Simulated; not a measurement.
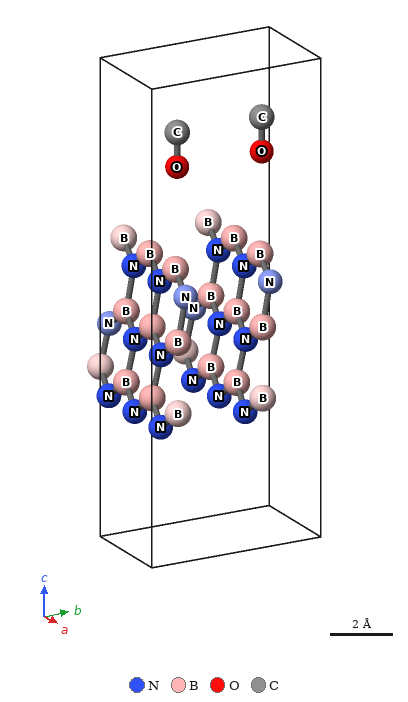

Figure 1. The structure (ball-and-stick view of the 1 × 2 repeat of the cell, with the vacuum cut short, seen slightly off an axis; neighbours outside the cell are drawn fainter). An atom can appear more than once, as a periodic image.

# Single-point calculation of B6CN6O (part 1 of 2)

The run: single-point calculation of B6CN6O (slab, 14 atoms in the cell). Method and program: DFT PBE+D3(BJ), scalar-relativistic, plane waves, PAW, PAW set soft_1, no spin polarisation.

The structure derives from a Materials Project entry.

## Output
```
Engine: dft, x86_64-unknown-linux-gnu
Pseudopotentials: kind: paw
Pseudopotential: N, paw, valence charge 5, recommended cutoff 420 eV (normal), [file]
Pseudopotential: B, paw, valence charge 3, recommended cutoff 420 eV (normal), [file]
Pseudopotential: O, paw, valence charge 6, recommended cutoff 420 eV (normal), [file]
Pseudopotential: C, paw, valence charge 4, recommended cutoff 420 eV (normal), [file]
Functional definition: PBE
  parameter kappa = 0.804
  parameter beta = 0.06672455060314922
  exchange = pbe_x(kappa = kappa, mu = beta*pi^2/3)
  correlation = pbe_c(beta = beta)
Crystal: 14 atoms, lattice volume = 397.371 Å³
Basis set: ecut = 420 eV, 7707 PW (Γ), exchange–correlation on 72×50×320 points (8 copies of the dense FFT grid, shifted against one another)
Bands: 43, of which v1, the nominal top of the filled ones, is band 29 counted from 1 (28 counted from 0)
Symmetry: 1 space group operations
Space group: P1 (ITA 1), of the structure as read, at distance tolerance 7.4e-5 Å
k-points: 26 of 48 (time reversal used)
Non-local potential: N, projectors of the file, l = 0: 2, l = 1: 2, l = 2: 1
Non-local potential: B, projectors of the file, l = 0: 2, l = 1: 2, l = 2: 1
Non-local potential: O, projectors of the file, l = 0: 2, l = 1: 2, l = 2: 1
Non-local potential: C, projectors of the file, l = 0: 2, l = 1: 2, l = 2: 1
PAW form: soft (Blöchl's): semilocal exchange-correlation on the pseudo side does not see the compensation charge
PAW one-centre angular grid: N, 110 points (default); XC on 64 Gauss nodes
PAW one-centre angular grid: B, 110 points (default); XC on 64 Gauss nodes
PAW one-centre angular grid: O, 110 points (default); XC on 64 Gauss nodes
PAW one-centre angular grid: C, 110 points (default); XC on 64 Gauss nodes
Initial wavefunctions: pseudopotential atomic-orbital guess
Functional: x = pbe(κ = 0.804, μ = 0.2195149727645171), c = pbe(β = 0.06672455060314922)
SCF iter   1: F=—  HF=-4076.363313 eV  |F-HF|=—  |Δ(HF+E_count)|=         —  Δρ=1.01e-1  dr2=1.04e2  ethr=3.10e-3  p=0.000 e·Å  D=1.79e-6 V/Å  ΔV_dip=-0.00 eV  dr2_dipole=2.45e1  V_vac-E_F(+/−)=8.55/8.55 eV  ⟨swp⟩=6.0  Hψ=5161  notcnv=0  defer=77
efield: sawtooth ramp at fractional position 0.8416 (placed from the atoms, in the widest stretch of the axis that holds none; the zero of the levels goes with the place), width 0.0400; the density the first Hamiltonian is built on has a dipole p = 0.000 e·Å; the dipole correction subtracts the counter field D = 1.79e-6 V/Å, which shifts the + side's vacuum level by -0.00 eV against the − side's; the planar-averaged density in the ramp window peaks in size at 3.3e-6 e/Å³
preconditioner: auto → Resta (q_TF=auto, 1.980 Å⁻¹)  ε∞=1.9  [insulator: Δε(μ)=3.155 eV  Ē_g=14.557 eV  σ=0.050 eV  W_gap=1.00  n_scr=56 (ndim 8)  ℏωp=13.9 eV  f_vac=0.542  D(μ)=0.00/eV (n_scr^D=0)  ε∞_Penn≈1.9  vacuum switching on, ρ_ref=1.5e-2 e/Å³]
SCF iter   2: F=—  HF=-4335.373784 eV  |F-HF|=—  |Δ(HF+E_count)|=    2.59e2  Δρ=2.92e-1  dr2=8.35e3  ethr=3.10e-3  p=2.957 e·Å  D=1.35e0 V/Å  ΔV_dip=-31.63 eV  dr2_dipole=7.31e3  V_vac-E_F(+/−)=-5.53/26.11 eV  ⟨swp⟩=28.8  Hψ=17846  notcnv=0  defer=256  recentre
preconditioner: auto → LDOS  [insulator: Δε(μ)=0.093 eV  Ē_g=14.252 eV  σ=0.050 eV  W_gap=0.56  n_scr=56 (ndim 8)  ℏωp=13.4 eV  f_vac=0.559  D(μ)=2.56/eV (n_scr^D=8)  ε∞_Penn≈1.9  β→1.0]
SCF iter   3: F=—  HF=-4071.805508 eV  |F-HF|=—  |Δ(HF+E_count)|=    2.64e2  Δρ=8.59e-2  dr2=8.89e1  ethr=3.10e-3  p=0.042 e·Å  D=1.91e-2 V/Å  ΔV_dip=-0.45 eV  dr2_dipole=2.29e1  V_vac-E_F(+/−)=8.23/8.68 eV  ⟨swp⟩=11.0  Hψ=9573  notcnv=0  defer=172
SCF iter   4: F=—  HF=-4065.955121 eV  |F-HF|=—  |Δ(HF+E_count)|=    5.85e0  Δρ=7.23e-2  dr2=3.53e1  ethr=3.10e-3  p=0.065 e·Å  D=2.97e-2 V/Å  ΔV_dip=-0.70 eV  dr2_dipole=7.53e0  V_vac-E_F(+/−)=9.25/9.95 eV  ⟨swp⟩=5.9  Hψ=2337  notcnv=0  defer=176
SCF iter   5: F=—  HF=-4071.237466 eV  |F-HF|=—  |Δ(HF+E_count)|=    5.28e0  Δρ=1.01e-1  dr2=3.50e2  ethr=3.10e-3  p=0.239 e·Å  D=1.09e-1 V/Å  ΔV_dip=-2.56 eV  dr2_dipole=1.01e2  V_vac-E_F(+/−)=7.88/10.45 eV  ⟨swp⟩=6.1  Hψ=2946  notcnv=0  defer=171  recentre
SCF iter   6: F=—  HF=-4061.396656 eV  |F-HF|=—  |Δ(HF+E_count)|=    9.84e0  Δρ=3.85e-2  dr2=2.67e1  ethr=3.10e-3  p=0.219 e·Å  D=9.96e-2 V/Å  ΔV_dip=-2.34 eV  dr2_dipole=8.30e0  V_vac-E_F(+/−)=6.16/8.50 eV  ⟨swp⟩=5.6  Hψ=2487  notcnv=0  defer=178
SCF iter   7: F=—  HF=-4061.593851 eV  |F-HF|=—  |Δ(HF+E_count)|=   1.97e-1  Δρ=3.58e-2  dr2=5.22e1  ethr=3.10e-3  p=0.290 e·Å  D=1.32e-1 V/Å  ΔV_dip=-3.10 eV  dr2_dipole=1.72e1  V_vac-E_F(+/−)=4.23/7.33 eV  ⟨swp⟩=4.1  Hψ=2512  notcnv=0  defer=199
SCF iter   8: F=—  HF=-4059.995544 eV  |F-HF|=—  |Δ(HF+E_count)|=    1.60e0  Δρ=2.20e-2  dr2=1.73e0  ethr=3.10e-3  p=0.258 e·Å  D=1.17e-1 V/Å  ΔV_dip=-2.76 eV  dr2_dipole=1.69e-1  V_vac-E_F(+/−)=5.50/8.27 eV  ⟨swp⟩=3.3  Hψ=1930  notcnv=0  defer=201
SCF iter   9: F=—  HF=-4060.200697 eV  |F-HF|=—  |Δ(HF+E_count)|=   2.05e-1  Δρ=2.24e-2  dr2=1.31e1  ethr=2.99e-3  p=0.274 e·Å  D=1.25e-1 V/Å  ΔV_dip=-2.93 eV  dr2_dipole=4.33e0  V_vac-E_F(+/−)=4.99/7.92 eV  ⟨swp⟩=3.4  Hψ=1584  notcnv=0  defer=190  recentre
SCF iter  10: F=—  HF=-4060.340151 eV  |F-HF|=—  |Δ(HF+E_count)|=   1.39e-1  Δρ=2.37e-2  dr2=1.91e1  ethr=2.99e-3  p=0.287 e·Å  D=1.31e-1 V/Å  ΔV_dip=-3.07 eV  dr2_dipole=6.24e0  V_vac-E_F(+/−)=4.74/7.81 eV  ⟨swp⟩=1.1  Hψ=955  notcnv=0  defer=190
SCF iter  11: F=—  HF=-4060.105862 eV  |F-HF|=—  |Δ(HF+E_count)|=   2.34e-1  Δρ=2.08e-2  dr2=1.14e1  ethr=2.99e-3  p=0.301 e·Å  D=1.37e-1 V/Å  ΔV_dip=-3.22 eV  dr2_dipole=3.72e0  V_vac-E_F(+/−)=4.79/8.02 eV  ⟨swp⟩=1.0  Hψ=936  notcnv=0  defer=190
SCF iter  12: F=—  HF=-4059.799149 eV  |F-HF|=—  |Δ(HF+E_count)|=   3.07e-1  Δρ=1.08e-2  dr2=1.68e0  ethr=2.99e-3  p=0.356 e·Å  D=1.62e-1 V/Å  ΔV_dip=-3.81 eV  dr2_dipole=5.24e-1  V_vac-E_F(+/−)=4.66/8.47 eV  ⟨swp⟩=2.1  Hψ=1365  notcnv=0  defer=190
SCF iter  13: F=—  HF=-4059.742552 eV  |F-HF|=—  |Δ(HF+E_count)|=   5.66e-2  Δρ=6.38e-3  dr2=4.36e-1  ethr=2.89e-3  p=0.356 e·Å  D=1.62e-1 V/Å  ΔV_dip=-3.81 eV  dr2_dipole=9.05e-2  V_vac-E_F(+/−)=4.63/8.44 eV  ⟨swp⟩=1.4  Hψ=1006  notcnv=0  defer=191
SCF iter  14: F=—  HF=-4059.779307 eV  |F-HF|=—  |Δ(HF+E_count)|=   3.68e-2  Δρ=1.38e-2  dr2=5.49e0  ethr=7.51e-4  p=0.360 e·Å  D=1.64e-1 V/Å  ΔV_dip=-3.85 eV  dr2_dipole=1.92e0  V_vac-E_F(+/−)=4.80/8.65 eV  ⟨swp⟩=2.5  Hψ=1469  notcnv=0  defer=189  recentre
SCF iter  15: F=—  HF=-4059.721794 eV  |F-HF|=—  |Δ(HF+E_count)|=   5.75e-2  Δρ=3.90e-3  dr2=4.34e-1  ethr=7.51e-4  p=0.338 e·Å  D=1.54e-1 V/Å  ΔV_dip=-3.61 eV  dr2_dipole=1.57e-1  V_vac-E_F(+/−)=4.94/8.55 eV  ⟨swp⟩=1.3  Hψ=984  notcnv=0  defer=185
SCF iter  16: F=—  HF=-4059.715965 eV  |F-HF|=—  |Δ(HF+E_count)|=   5.83e-3  Δρ=1.28e-3  dr2=2.71e-2  ethr=7.49e-4  p=0.328 e·Å  D=1.49e-1 V/Å  ΔV_dip=-3.50 eV  dr2_dipole=8.58e-3  V_vac-E_F(+/−)=5.02/8.52 eV  ⟨swp⟩=1.1  Hψ=935  notcnv=0  defer=185
SCF iter  17: F=—  HF=-4059.715610 eV  |F-HF|=—  |Δ(HF+E_count)|=   3.54e-4  Δρ=1.43e-3  dr2=5.43e-2  ethr=4.67e-5  p=0.325 e·Å  D=1.48e-1 V/Å  ΔV_dip=-3.47 eV  dr2_dipole=1.93e-2  V_vac-E_F(+/−)=5.05/8.53 eV  ⟨swp⟩=2.6  Hψ=1558  notcnv=0  defer=171
SCF iter  18: F=—  HF=-4059.715133 eV  |F-HF|=—  |Δ(HF+E_count)|=   4.77e-4  Δρ=9.19e-4  dr2=2.35e-2  ethr=4.67e-5  p=0.322 e·Å  D=1.47e-1 V/Å  ΔV_dip=-3.45 eV  dr2_dipole=8.18e-3  V_vac-E_F(+/−)=5.07/8.52 eV  ⟨swp⟩=1.1  Hψ=974  notcnv=0  defer=168
SCF iter  19: F=—  HF=-4059.714868 eV  |F-HF|=—  |Δ(HF+E_count)|=   2.66e-4  Δρ=1.90e-4  dr2=6.16e-4  ethr=4.06e-5  p=0.320 e·Å  D=1.46e-1 V/Å  ΔV_dip=-3.43 eV  dr2_dipole=2.05e-4  V_vac-E_F(+/−)=5.08/8.51 eV  ⟨swp⟩=1.2  Hψ=954  notcnv=0  defer=168
SCF iter  20: F=—  HF=-4059.714846 eV  |F-HF|=—  |Δ(HF+E_count)|=   2.20e-5  Δρ=4.56e-5  dr2=2.78e-5  ethr=1.06e-6  p=0.320 e·Å  D=1.46e-1 V/Å  ΔV_dip=-3.42 eV  dr2_dipole=4.26e-6  V_vac-E_F(+/−)=5.08/8.50 eV  ⟨swp⟩=1.9  Hψ=1224  notcnv=0  defer=169
SCF iter  21: F=—  HF=-4059.714964 eV  |F-HF|=—  |Δ(HF+E_count)|=   1.18e-4  Δρ=3.22e-5  dr2=4.54e-6  ethr=4.79e-8  p=0.320 e·Å  D=1.46e-1 V/Å  ΔV_dip=-3.42 eV  dr2_dipole=1.16e-7  V_vac-E_F(+/−)=5.08/8.50 eV  ⟨swp⟩=2.0  Hψ=1379  notcnv=0  defer=168
SCF iter  22: F=—  HF=-4059.714963 eV  |F-HF|=—  |Δ(HF+E_count)|=   6.68e-8  Δρ=1.04e-5  dr2=1.46e-6  ethr=7.82e-9  p=0.320 e·Å  D=1.46e-1 V/Å  ΔV_dip=-3.42 eV  dr2_dipole=8.60e-8  V_vac-E_F(+/−)=5.08/8.50 eV  ⟨swp⟩=2.0  Hψ=1512  notcnv=0  defer=168
SCF iter  23: F=—  HF=-4059.714964 eV  |F-HF|=—  |Δ(HF+E_count)|=   5.24e-7  Δρ=4.93e-6  dr2=3.19e-7  ethr=2.51e-9  p=0.320 e·Å  D=1.46e-1 V/Å  ΔV_dip=-3.42 eV  dr2_dipole=2.07e-8  V_vac-E_F(+/−)=5.08/8.50 eV  ⟨swp⟩=1.4  Hψ=964  notcnv=0  defer=168
SCF iter  24: F=-4059.714964 eV  HF=-4059.714964 eV  |F-HF|=1.11e-7  |Δ(HF+E_count)|=   2.26e-7  Δρ=2.91e-6  dr2=3.37e-8  ethr=1.72e-10  p=0.320 e·Å  D=1.46e-1 V/Å  ΔV_dip=-3.42 eV  dr2_dipole=5.54e-9  V_vac-E_F(+/−)=5.08/8.50 eV  ⟨swp⟩=26.9  Hψ=12249  notcnv=0
SCF 1 converged in 24 iterations: F = -4059.714964 eV  dr2 = 3.37e-8
  greatest PAW one-centre occupation: 0.893 electrons in one spin orbital (limit 2), on the O atom at site 12 (counted from 0), in its partial waves of l = 0
```

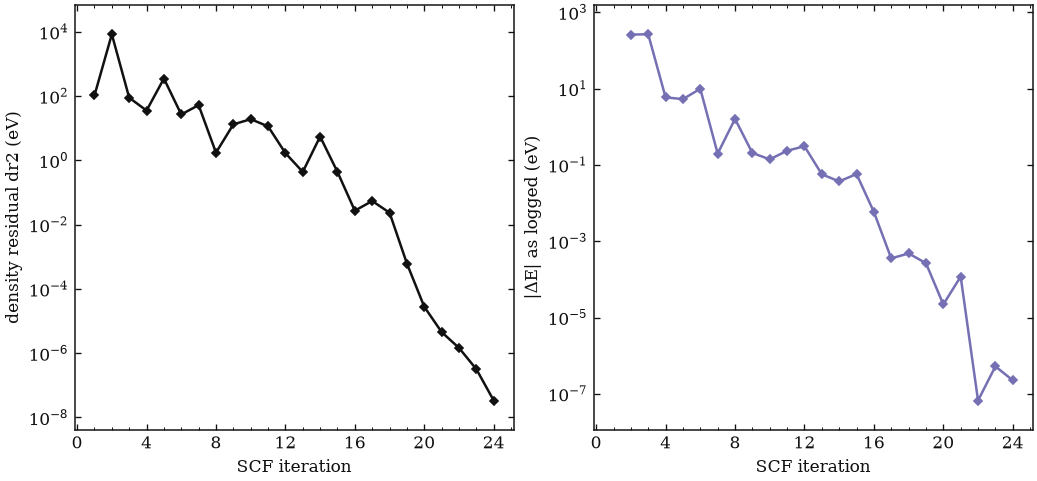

Figure 2. Convergence of the self-consistent field: density residual dr2 and size of the energy change against the SCF iteration. The residual falls unevenly and jumps up by a factor of two or more 5 times on the way down.

```
WARN: The output density's exchange-correlation potential varies sharply where the density is thin. Do not read a vacuum level from v_tot or v_xc, or from such a field of the output density. On a cell that repeats whose density bears no net charge and no dipole along the vacuum's axis use v_es (v_loc + v_h of the components); under efield.dipole_correction with no amplitude use v_es + v_field, which holds any external_charges[].barrier, or the levels of the report's work_function block, which leave it out; under a non-zero efield.amplitude the vacuum is tilted and has no level; on a cell that repeats and bears such a dipole with no correction it is tilted too, and efield.dipole_correction with no amplitude gives each side of its ramp a level where efield: is served; in a cell that repeats whose density bears a net charge (total_charge, or a fill off its count) it is curved and has none; of a slab under crystal.periodic whose density bears no net charge use v_es, which has a level on each side, short of where the two are joined; of another it falls or rises all the way out and has none; of a slab beside external_charges read slab_vacuum_level instead, which it has where they leave it neutral. The grid or the basis barely resolves most such structure, and the values can differ between equally converged runs; as a rule a tighter scf.convergence.dr2_threshold does not remove it. Where the density itself ripples (under the LDA too) a higher basis.ecutwfc lessens it. The files hold the spikes' plane waves up to the density's cutoff. Files: v_tot_of_output_density and the like, and their columns of v_z.tsv (output.write_potential); v_xc_of_output_density and the like, and their columns of v_comp_z.tsv (output.write_potential_components). Measured: with its Gaussian average of σ = 0.25 Å subtracted twice, the exchange-correlation potential is over 0.1 eV at 609 of the grid points where the equally averaged density (valence and model cores) is under 1e-3 e/Å³, and 1.26 eV at the most among them, at an averaged density of 9.3e-4 e/Å³. The input density's (outcome.potential() and, of a run that writes arrays, v_tot and v_xc) is over 0.1 eV, so measured, at 765 points of its own thin density, 1.26 eV at the most. See output.write_potential in the manual, Limitations
SCF converged after 24 iterations
Free energy (F): -4059.714964 eV
Harris-Foulkes:  -4059.714964 eV  (|F-HF|=1.11e-7)
```

Cost: the PBE+D3(BJ) single point behind this (14 atoms in its input) took 85 s (wall time) on one thread of Intel Xeon Platinum 8488C (Sapphire Rapids), with a peak memory of 0.73 GiB. The command was `dft run input.yaml --threads 1 --pin off --max-ram 3072MiB --backend cpu --events-out ev --progress --plain --runs-dir out`. The host was shared, so the time is rough. The program was a development build.
